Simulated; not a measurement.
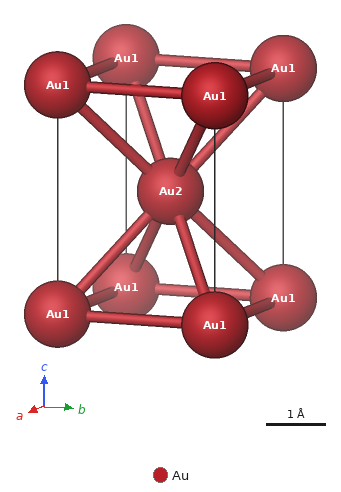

Fig. 1: The structure as given in the input (ball-and-stick view of the reduced cell, seen slightly off an axis; atoms are numbered from 1 in the order of the input).

## Geometry relaxation of Au

The run: geometry relaxation of Au (I4/mmm, 2 atoms in the cell). Method and program: DFT, LDA, plane waves, PAW, no spin polarisation.

The structure derives from a Materials Project entry. Some settings of this run were made unusual or wrong on purpose. Figures and captions count atoms from 1; the log counts them from 0 in places.

**Log**
```
Warning: crystal.symmetry: narrowed to the stabiliser of the k-point mesh — unitary ops 16 → 8; excluded 8 operations that carry a point of the 9×9×16 mesh (shift [0, 0, 0]) off the mesh (the run samples exactly the mesh kpoints.mp_grid names, as under crystal.symmetry.detect: false, and its converged state has the mesh's symmetry, not the crystal's; ε∞, the Born charges and the force constants of a linear response (`dielectric:` by the response, `phonons.method: dfpt`) are averaged over those of the crystal's operations that the state keeps within a tolerance, where `mesh_tensors`, `unaveraged_element` or `gamma_mean_max_change_ev_ang2` stands beside them; a row that `dielectric.field_direction` solves alone is averaged likewise, with nothing beside; a Γ-centred mesh of equal divisions is mapped onto itself by every operation and keeps the whole group, as does a half-shifted one under kpoints.further_shifts: images)
The last accepted step is kept in [file] (removed where the run ends without a failure and the disk answers)
Engine: dft, aarch64-unknown-linux-gnu
Pseudopotentials: kind: paw
Pseudopotential: Au, paw, valence charge 19, recommended cutoff 420 eV (normal), Au.paw
Functional definition: SPW92
  exchange = slater_x
  correlation = pw_c
Crystal: 2 atoms, lattice volume = 32.613 Å³
Basis set: ecut = 420 eV, 645 PW (Γ)
Bands: 23, of which v1, the nominal top of the filled ones, is band 19 counted from 1 (18 counted from 0)
Symmetry: 8 space group operations
k-points: 365 of 1296
Non-local potential: Au, projectors of the file, l = 0: 3, l = 1: 2, l = 2: 2, l = 3: 1
PAW form: soft (Blöchl's): semilocal exchange-correlation on the pseudo side does not see the compensation charge
PAW frozen core: Au, regenerated for the run's functional, and the local potential with it (the file was generated under x = pbe(κ = 0.804, μ = 0.2195149727645171), c = pbe(β = 0.06672455060314922))
PAW one-centre angular grid: Au, 590 points (default); XC on 64 Gauss nodes
Initial density: superposition of atomic densities (neutral atoms: chi_scale 0, normalization atom), corrected by the library's trained network
Initial wavefunctions: pseudopotential atomic-orbital guess
Functional: x = slater, c = lda
SCF iter   1: F=—  HF=-25729.074599 eV  |F-HF|=—  |Δ(HF+E_count)|=         —  Δρ=1.25e-2  dr2=3.73e-2  ethr=1.77e-3  ⟨swp⟩=4.0  Hψ=28859  notcnv=0  defer=545
preconditioner: auto → none  [insulator: Δε(μ)=0.006 eV  Ē_g=12.694 eV  n_scr=14 (ndim 8)  ℏωp=30.5 eV  f_vac=0.000  ε∞_Penn≈6.8]
SCF iter   2: F=—  HF=-25729.063190 eV  |F-HF|=—  |Δ(HF+E_count)|=   1.14e-2  Δρ=4.58e-3  dr2=2.80e-3  ethr=9.81e-5  ⟨swp⟩=2.0  Hψ=15611  notcnv=0  defer=727
SCF iter   3: F=—  HF=-25729.062139 eV  |F-HF|=—  |Δ(HF+E_count)|=   1.05e-3  Δρ=2.02e-3  dr2=3.95e-4  ethr=7.36e-6  ⟨swp⟩=2.6  Hψ=15145  notcnv=0  defer=729
SCF iter   4: F=—  HF=-25729.061989 eV  |F-HF|=—  |Δ(HF+E_count)|=   1.50e-4  Δρ=5.42e-4  dr2=2.72e-5  ethr=1.04e-6  ⟨swp⟩=1.1  Hψ=9023  notcnv=0  defer=197
SCF iter   5: F=—  HF=-25729.061976 eV  |F-HF|=—  |Δ(HF+E_count)|=   1.29e-5  Δρ=6.01e-5  dr2=3.09e-7  ethr=7.16e-8  ⟨swp⟩=2.8  Hψ=14011  notcnv=0  defer=2
SCF iter   6: F=-25729.061976 eV  HF=-25729.061976 eV  |F-HF|=1.38e-9  |Δ(HF+E_count)|=   8.30e-8  Δρ=6.49e-6  dr2=3.75e-9  ethr=2.63e-10  ⟨swp⟩=6.0  Hψ=33588  notcnv=0
SCF 1 converged in 6 iterations: F = -25729.061976 eV  dr2 = 3.75e-9
  greatest PAW one-centre occupation: 1.003 electrons in one spin orbital (limit 2), on the Au atom at site 1 (counted from 0), in its partial waves of l = 0
relax step   1: F+E_penalty+E_count = -25729.06197602 eV  Δ(F+E_penalty+E_count) = +0.000e0 eV  max|allowed force component| = 7.376e-29 eV/Å  Δτ_max = 0.0000 Å  P = +7.044 GPa  Ω = 32.613 Å³  fix = [a, b, gamma]  reactions: a +8.352, b +4.638 GPa  (6 SCF iters, dr2 threshold 1.00e-7 eV, accepted)
Crystal: 2 atoms, lattice volume = 34.178 Å³
Basis set: ecut = 420 eV, 665 PW (Γ)
Initial density: handed on by an earlier stage of this run
Initial wavefunctions: those handed on with the density
iter 1 solved again at ethr=1.56e-5 eV; its pass at ethr=3.10e-3 eV (dr2=5.94e-3 eV) is discarded
SCF iter   1: F=—  HF=-25729.084310 eV  |F-HF|=—  |Δ(HF+E_count)|=         —  Δρ=4.65e-3  dr2=5.65e-3  ethr=1.56e-5  ⟨swp⟩=2.2  Hψ=43802  notcnv=0  defer=688
preconditioner: auto → none  [insulator: Δε(μ)=0.012 eV  Ē_g=12.137 eV  n_scr=14 (ndim 8)  ℏωp=29.8 eV  f_vac=0.000  ε∞_Penn≈7.0]
SCF iter   2: F=—  HF=-25729.082707 eV  |F-HF|=—  |Δ(HF+E_count)|=   1.60e-3  Δρ=2.16e-3  dr2=5.57e-4  ethr=1.49e-5  ⟨swp⟩=2.0  Hψ=13048  notcnv=0  defer=730
SCF iter   3: F=—  HF=-25729.082533 eV  |F-HF|=—  |Δ(HF+E_count)|=   1.74e-4  Δρ=8.83e-4  dr2=9.89e-5  ethr=1.46e-6  ⟨swp⟩=2.1  Hψ=14482  notcnv=0  defer=696
SCF iter   4: F=—  HF=-25729.082514 eV  |F-HF|=—  |Δ(HF+E_count)|=   1.89e-5  Δρ=3.37e-4  dr2=1.38e-5  ethr=2.60e-7  ⟨swp⟩=1.0  Hψ=8395  notcnv=0
SCF iter   5: F=—  HF=-25729.082511 eV  |F-HF|=—  |Δ(HF+E_count)|=   3.02e-6  Δρ=6.42e-5  dr2=4.74e-7  ethr=3.63e-8  ⟨swp⟩=1.0  Hψ=8479  notcnv=0
SCF iter   6: F=-25729.082511 eV  HF=-25729.082511 eV  |F-HF|=6.98e-10  |Δ(HF+E_count)|=   6.34e-8  Δρ=6.04e-6  dr2=3.68e-9  ethr=5.26e-10  ⟨swp⟩=6.0  Hψ=33221  notcnv=0
SCF 2 converged in 6 iterations: F = -25729.082511 eV  dr2 = 3.68e-9
relax step   2: F+E_penalty+E_count = -25729.08251120 eV  Δ(F+E_penalty+E_count) = -2.054e-2 eV  max|allowed force component| = 4.733e-30 eV/Å  Δτ_max = 0.0000 Å  P = -1.552 GPa  Ω = 34.178 Å³  energy of the carried Pulay correction = -4.426e-4 eV  fix = [a, b, gamma]  reactions: a +1.395, b -2.828 GPa  (6 SCF iters, dr2 threshold 2.00e-7 eV, accepted)
Crystal: 2 atoms, lattice volume = 33.736 Å³
iter 1 solved again at ethr=1.72e-6 eV; its pass at ethr=3.10e-3 eV (dr2=6.53e-4 eV) is discarded
SCF iter   1: F=—  HF=-25729.087867 eV  |F-HF|=—  |Δ(HF+E_count)|=         —  Δρ=1.30e-3  dr2=4.44e-4  ethr=1.72e-6  ⟨swp⟩=2.0  Hψ=45379  notcnv=0  defer=714
preconditioner: auto → none  [insulator: Δε(μ)=0.004 eV  Ē_g=12.303 eV  n_scr=14 (ndim 8)  ℏωp=30.0 eV  f_vac=0.000  ε∞_Penn≈6.9]
SCF iter   2: F=—  HF=-25729.087742 eV  |F-HF|=—  |Δ(HF+E_count)|=   1.25e-4  Δρ=5.88e-4  dr2=4.11e-5  ethr=1.17e-6  ⟨swp⟩=2.0  Hψ=12856  notcnv=0  defer=703
SCF iter   3: F=—  HF=-25729.087726 eV  |F-HF|=—  |Δ(HF+E_count)|=   1.52e-5  Δρ=2.43e-4  dr2=7.24e-6  ethr=1.08e-7  ⟨swp⟩=2.1  Hψ=13630  notcnv=0  defer=6
SCF iter   4: F=—  HF=-25729.087725 eV  |F-HF|=—  |Δ(HF+E_count)|=   1.43e-6  Δρ=1.05e-4  dr2=1.31e-6  ethr=1.91e-8  ⟨swp⟩=1.0  Hψ=8395  notcnv=0  defer=6
SCF iter   5: F=-25729.087725 eV  HF=-25729.087725 eV  |F-HF|=1.80e-8  |Δ(HF+E_count)|=   3.24e-7  Δρ=2.26e-5  dr2=5.82e-8  ethr=5.26e-10  ⟨swp⟩=5.0  Hψ=36818  notcnv=0
SCF 3 converged in 5 iterations: F = -25729.087725 eV  dr2 = 5.82e-8
relax step   3: F+E_penalty+E_count = -25729.08772456 eV  Δ(F+E_penalty+E_count) = -5.213e-3 eV  max|allowed force component| = 1.578e-30 eV/Å  Δτ_max = 0.0000 Å  P = +0.571 GPa  Ω = 33.736 Å³  energy of the carried Pulay correction = -3.196e-4 eV  fix = [a, b, gamma]  reactions: a +3.098, b -0.985 GPa  (5 SCF iters, dr2 threshold 2.00e-7 eV, accepted)
Crystal: 2 atoms, lattice volume = 33.678 Å³
Basis set: ecut = 420 eV, 661 PW (Γ)
iter 1 solved again at ethr=4.11e-8 eV; its pass at ethr=3.10e-3 eV (dr2=1.56e-5 eV) is discarded
SCF iter   1: F=—  HF=-25729.087825 eV  |F-HF|=—  |Δ(HF+E_count)|=         —  Δρ=1.91e-4  dr2=8.76e-6  ethr=4.11e-8  ⟨swp⟩=2.5  Hψ=39113  notcnv=0  defer=690
preconditioner: auto → none  [insulator: Δε(μ)=0.000 eV  Ē_g=12.329 eV  n_scr=14 (ndim 8)  ℏωp=30.0 eV  f_vac=0.000  ε∞_Penn≈6.9]
SCF iter   2: F=—  HF=-25729.087822 eV  |F-HF|=—  |Δ(HF+E_count)|=   2.52e-6  Δρ=8.91e-5  dr2=8.90e-7  ethr=2.30e-8  ⟨swp⟩=2.0  Hψ=12279  notcnv=0  defer=691
SCF iter   3: F=-25729.087822 eV  HF=-25729.087822 eV  |F-HF|=5.39e-8  |Δ(HF+E_count)|=   2.61e-7  Δρ=3.58e-5  dr2=1.63e-7  ethr=5.26e-10  ⟨swp⟩=6.2  Hψ=35157  notcnv=0
SCF 4 converged in 3 iterations: F = -25729.087822 eV  dr2 = 1.63e-7
relax step   4: F+E_penalty+E_count = -25729.08782198 eV  Δ(F+E_penalty+E_count) = -9.743e-5 eV  max|allowed force component| = 3.944e-31 eV/Å  Δτ_max = 0.0000 Å  P = +0.868 GPa  Ω = 33.678 Å³  energy of the carried Pulay correction = -3.033e-4 eV  fix = [a, b, gamma]  reactions: a +3.336, b -0.728 GPa  (3 SCF iters, dr2 threshold 2.00e-7 eV, accepted)
Initial wavefunctions: pseudopotential atomic-orbital guess (no wavefunctions were taken with the density)
iter 1 solved again at ethr=2.63e-9 eV; its pass at ethr=3.10e-3 eV (dr2=1.00e-6 eV) is discarded
SCF iter   1: F=—  HF=-25729.088092 eV  |F-HF|=—  |Δ(HF+E_count)|=         —  Δρ=2.85e-4  dr2=8.34e-7  ethr=2.63e-9  ⟨swp⟩=4.3  Hψ=58120  notcnv=0  defer=684
preconditioner: auto → none  [insulator: Δε(μ)=0.001 eV  Ē_g=12.330 eV  n_scr=14 (ndim 8)  ℏωp=30.0 eV  f_vac=0.000  ε∞_Penn≈6.9]
SCF iter   2: F=—  HF=-25729.088101 eV  |F-HF|=—  |Δ(HF+E_count)|=   9.11e-6  Δρ=1.42e-4  dr2=1.90e-7  ethr=2.20e-9  ⟨swp⟩=1.0  Hψ=8430  notcnv=0  defer=685
SCF iter   3: F=—  HF=-25729.088104 eV  |F-HF|=—  |Δ(HF+E_count)|=   2.99e-6  Δρ=2.35e-5  dr2=4.56e-8  ethr=5.00e-10  ⟨swp⟩=2.3  Hψ=11587  notcnv=0  defer=685
SCF iter   4: F=-25729.088104 eV  HF=-25729.088104 eV  |F-HF|=1.09e-11  |Δ(HF+E_count)|=   5.17e-8  Δρ=6.51e-7  dr2=3.53e-11  ethr=1.00e-12  ⟨swp⟩=7.6  Hψ=44621  notcnv=0
SCF 5 converged in 4 iterations: F = -25729.088104 eV  dr2 = 3.53e-11
relax step   5: F+E_penalty+E_count = -25729.08810394 eV  Δ(F+E_penalty+E_count) = -2.820e-4 eV  max|allowed force component| = 1.242e-29 eV/Å  Δτ_max = 0.0000 Å  P = +0.863 GPa  Ω = 33.678 Å³  fix = [a, b, gamma]  reactions: a +3.330, b -0.735 GPa  stress off target by 5.90e-2 GPa on what of the cell is left free  SCF on the basis re-selected at this cell (its energy is not comparable with the rows above)  (4 SCF iters)
```

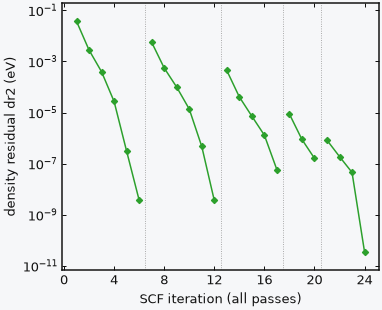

Fig. 2: Convergence of the self-consistent field: density residual dr2 against the SCF iteration. The dotted lines part the SCF passes of the relaxation: geometry steps, rejected trials and re-solves on a re-selected basis. The 5 passes take 3 to 6 iterations each, 24 in all.

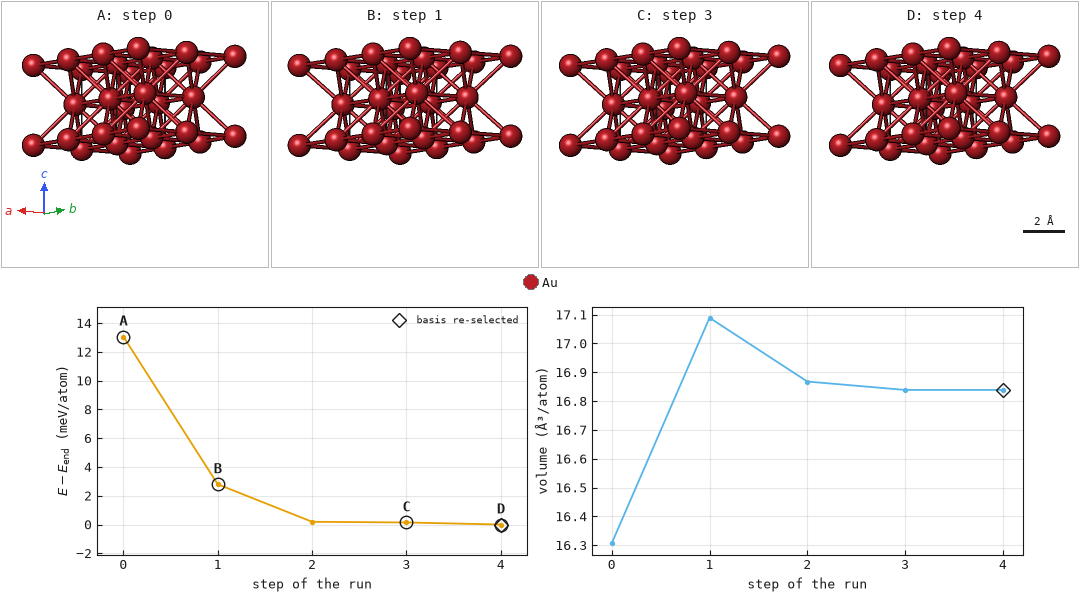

Fig. 3: Frames of the relaxation (ball-and-stick view of the reduced cell, repeated 2 × 3 × 1, seen at an oblique angle) above the curves, on which the letters mark them (the first geometry is step 0 here and step 1 in the log).

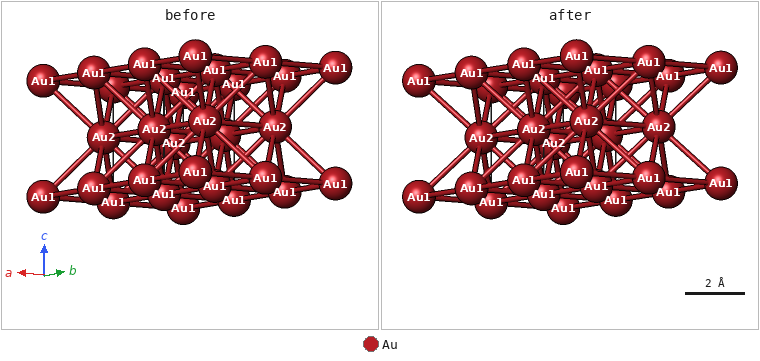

Fig. 4: Before (left) and after (right) the relaxation, at one scale (ball-and-stick view of the reduced cell, repeated 2 × 3 × 1, seen at an oblique angle). Over 3 geometry steps the energy falls by 12.9 meV per atom. All forces vanish by symmetry, so only the cell relaxes. The pressure goes from 7.04 to 0.86 GPa. No atom moves by more than 0.005 Å relative to the cell. Cell: a 2.871 → 2.927 Å (+2.0 %), b 2.871 → 2.913 Å (+1.5 %), c stays at 3.962 Å, γ 92.7° → 94.6°. Volume +3.3 %. Among the contacts that change: Au1–Au1 2.871 → 2.927 Å, Au1–Au2 2.871 → 2.920 Å. The space group (tolerance 0.01 Å) goes from I4/mmm (No. 139) to C2/m (No. 12). A last SCF at the same geometry on a re-selected plane-wave basis shifts the energy by −0.1 meV per atom. (Atoms are counted from 1 in the order of the input.)

```
basis re-selected at this cell: Δ(F+E_penalty+E_count) = -2.820e-4 eV, ΔP = -0.006 GPa vs the last step (what re-selecting the basis moved, of the pressure what is left beyond the Pulay correction that the steps carried, after the strain that the cell walked since its last selection, with what the two solves' SCF thresholds leave and, on support functions, any second-order correction that the steps lacked; it is no measure of the basis error at this ecutwfc). This SCF's stress stands 5.90e-2 GPa from its target on what of the cell is left free (relax.cell.stress_tol is 1.00e-1 GPa) and its largest allowed force component is 1.24e-29 eV/Å (relax.f_tol is 1.00e-2 eV/Å): within both
SCF converged after 4 iterations
Free energy (F): -25729.088104 eV
Harris-Foulkes:  -25729.088104 eV  (|F-HF|=1.09e-11)
Internal energy: -25729.088104 eV  (E = F + TS)
E sigma→0 (E₀):  -25729.088104 eV
Fermi energy:    24.674817 eV
--- Per-component energies (eV) ---
  E_band       = -419.200072
  E_kinetic    = 1210.612109
  E_local      = -3383.846931  (includes V_loc(G=0)·N_el)
  E_nonlocal   = 162.284479
  E_hartree    = 1437.947022
  E_xc         = -453.794601
  E_vxc        = -550.511056  (∫ρ·V_xc dr)
  E_paw        = -18846.512384  (= ΣΔE_a)
  E_vpaw       = -733.635350  (= ΣTr[D̂ρ^β])
  E_aug_tail   = 0.002627  (compensation charges beyond the density's cutoff)
  E_ewald      = -5856.825861
  E_core_change = 1.045435  (= ΣΔE_core)
  E_smearing   = -0.000000  (= −TS)
  E_closure    = 0.000000  (closes the sum)
  Σ components = -25729.088104   (vs F -25729.088104, Δ=0.00e0)
--- Forces (eV/Å), atoms counted from 1 ---
  atom   1  Au    -0.00000000     0.00000000     0.00000000
  atom   2  Au     0.00000000    -0.00000000     0.00000000
  max |Σ_I F_I| component: 3.16e-30 eV/Å
--- Stress (GPa, compression-positive) ---
        3.329934       0.000000      -0.063345
        0.000000      -0.734565       0.000000
       -0.063345       0.000000      -0.007448
  P = ⅓ Tr σ = 0.8626 GPa (8.626 kbar)
--- Band table (eV; the first three rows and the last of 365) ---
  k-point 0: bands = ["-85.1190", "-85.0999", "-36.5873", "-36.4480", "-36.3840", "-36.3561", "-36.3167", "-36.3122", "10.5086", "13.3977", "13.7648", "15.2879", "16.0671", "16.1011", "16.9259", "17.7414", "18.5087", "18.6027", "19.2359", "21.9659", "27.0021", "30.0186", "30.2341"]
  k-point 1: bands = ["-85.1185", "-85.0999", "-36.5835", "-36.4518", "-36.3841", "-36.3586", "-36.3206", "-36.3186", "10.6734", "13.4998", "13.8688", "15.2142", "16.1469", "16.1810", "16.8324", "17.7717", "18.1181", "18.3459", "19.2360", "22.5573", "26.7989", "29.9118", "30.2005"]
  k-point 2: bands = ["-85.1170", "-85.0999", "-36.5727", "-36.4627", "-36.3842", "-36.3658", "-36.3423", "-36.3262", "11.1529", "13.7775", "14.1785", "15.0099", "16.3820", "16.4149", "16.5876", "17.1723", "17.8589", "17.9193", "19.2364", "23.8143", "26.4112", "29.2020", "30.3691"]
  k-point 364: bands = ["-85.1068", "-85.1059", "-36.5615", "-36.5531", "-36.3786", "-36.3691", "-36.3542", "-36.3485", "13.2133", "13.3879", "15.3986", "15.4550", "16.2027", "16.2243", "17.2818", "17.4035", "18.1373", "18.4032", "19.2861", "20.4176", "24.6064", "25.8128", "33.8871"]
--- Relaxed structure (4 steps of the walk, 4 accepted, 1 SCFs on fresh bases) ---
  F+E_penalty+E_count = -25729.08810394 eV   max|allowed force component| = 1.242e-29 eV/Å   (the final SCF, on the basis selected at the relaxed cell)
  cell:  # Å, volume = 33.6776 Å³
    - [3.9621765670261015, 1.0587338697046291e-26, -0.009973802331440303]
    - [1.0587305153423935e-26, 3.9621891203, -5.330199529628049e-29]
    - [-1.986317685047909, -5.3076428240443394e-27, 2.150221866678272]
  atoms:
    - { symbol: Au, position: [0.0, 0.0, 0.0] }
    - { symbol: Au, position: [0.5, 0.5, 0.0] }
```

**Trajectory as extended XYZ (Å, eV, eV/Å), 5 frames, from step=1 to step=5**
```
2
Lattice="3.9622 0.0000 0.0000 0.0000 3.9622 0.0000 -1.9811 0.0000 2.0774" Properties=species:S:1:pos:R:3:forces:R:3 step=1 energy=-25729.06198 pressure_GPa=7.04
Au    0.0000    0.0000    0.0000    0.0000   0.0000   0.0000
Au    1.9811    1.9811    0.0000    0.0000   0.0000   0.0000
2
Lattice="3.9622 0.0000 -0.0071 0.0000 3.9622 0.0000 -1.9848 0.0000 2.1806" Properties=species:S:1:pos:R:3:forces:R:3 step=2 energy=-25729.08251 pressure_GPa=-1.55
Au    0.0000    0.0000    0.0000    0.0000   0.0000   0.0000
Au    1.9811    1.9811   -0.0035    0.0000   0.0000   0.0000
2
Lattice="3.9622 0.0000 -0.0089 0.0000 3.9622 0.0000 -1.9857 0.0000 2.1534" Properties=species:S:1:pos:R:3:forces:R:3 step=3 energy=-25729.08773 pressure_GPa=0.57
Au    0.0000    0.0000    0.0000    0.0000   0.0000   0.0000
Au    1.9811    1.9811   -0.0044    0.0000   0.0000   0.0000
2
Lattice="3.9622 0.0000 -0.0100 0.0000 3.9622 0.0000 -1.9863 0.0000 2.1502" Properties=species:S:1:pos:R:3:forces:R:3 step=4 energy=-25729.08782 pressure_GPa=0.87
Au    0.0000    0.0000    0.0000    0.0000   0.0000   0.0000
Au    1.9811    1.9811   -0.0050    0.0000   0.0000   0.0000
2
Lattice="3.9622 0.0000 -0.0100 0.0000 3.9622 0.0000 -1.9863 0.0000 2.1502" Properties=species:S:1:pos:R:3:forces:R:3 step=5 energy=-25729.08810 pressure_GPa=0.86
Au    0.0000    0.0000    0.0000    0.0000   0.0000   0.0000
Au    1.9811    1.9811   -0.0050    0.0000   0.0000   0.0000
```

The run was set up as follows.

**Input file**
```yaml
crystal:
  lattice:
    - [3.9621891203, 0.0, 0.0]
    - [0.0, 3.9621891203, 0.0]
    - [-1.9810945601, 0.0, 2.0774301896]
  atoms:
    - { symbol: Au, position: [0.0, 0.0, 0.0] }
    - { symbol: Au, position: [0.5, 0.5, 0.0] }
basis:
  ecutwfc: 420
kpoints:
  mp_grid: { grid: [9, 9, 16] }
hamiltonian:
  xc: lda
scf:
  occupations: { method: fixed }
  max_iter: 75
output:
  forces: true
  eigenvalues: true
  stress: true
relax:
  adjacent_minimum: "off"
  f_tol: 0.01
  max_steps: 50
  cell: { fix: [a, b, gamma], stress_tol: 0.1 }
```

Command:
```bash
dft run input.yaml --threads 4 --pin off --max-ram 8192MiB --backend cpu --events-out ev --progress --plain --runs-dir out
```

**What the run reported**

```csv
quantity,value
outcome,converged
space group (tolerance 0.01 Å),I4/mmm (139) → C2/m (12)
electrons treated,38
free energy,−25729.0881 eV
Fermi energy,24.675 eV
gap on the k-point mesh,none (metallic)
pressure,0.86 GPa
final volume,33.68 Å³
largest force (length of the vector) at the end,under 0.001 eV/Å
final cell,"a = 3.962 Å, b = 3.962 Å, c = 2.927 Å, α = 90.00°, β = 132.88°, γ = 90.00°"
hardware,"4 threads of Arm Neoverse N1, 54 GiB of memory available, shared host"
wall time,30 s (CPU time 2 min)
peak memory,0.49 GiB
```

A setting was made wrong on purpose: fixed occupations whatever the gap (`scf.occupations`). Fixed occupations are valid only where a gap stays open. The program still converged; that alone doesn't make its numbers results for the intended system. The program warns: filled and empty bands overlap; the k-point mesh lowers the symmetry that the run can use.
